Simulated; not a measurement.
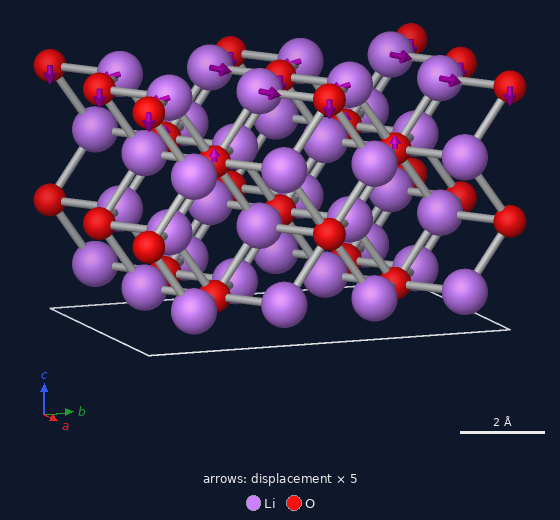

This is a constrained relaxation of a slab of composition Li₂O (cut from the Fm-3m phase). The starting structure is drawn; purple arrows show the displacements, magnified 5 times.

A ball-and-stick model of the cell of the calculation, outlined in the plane, without the vacuum, seen slightly off an axis.

Case: clean slab, lower planes held. The slab is the (1 1 0) face of Li2O. 24 atoms are held fixed.

These are results of an electronic-structure code, DFT PBE, scalar-relativistic, plane waves, PAW, not measurements. Settings: plane-wave cutoff 420 eV; k-point mesh 3 × 2 × 1; occupations gaussian; smearing width 0.05 eV; no spin polarisation; dipole correction; atoms relaxed in a fixed cell; force threshold 0.03 eV/Å; at most 70 steps.

> Describe the change and its energy.

The largest moves, 0.12 Å, are those of Li atoms. By element the largest moves are Li 0.12 Å, O 0.10 Å. The cell stays as it was. Some distances before and after: Li–Li 2.313 → 2.538 Å, Li–Li 2.313 → 2.088 Å, Li–O 2.003 → 1.925 Å, Li–O 2.003 → 2.059 Å. Bond angles that change, for instance: Li–O–Li 70.5° → 65.1°, O–Li–O 109.5° → 114.8°, Li–O–Li 109.5° → 114.8°. The energy falls by 0.708 eV per cell of the calculation in 3 geometry steps. The largest force component left free by the constraints goes from 1.1 to 0.026 eV/Å. Cost: 2 min on 4 threads of Arm Neoverse V1 (shared host), peak memory 2.7 GiB.
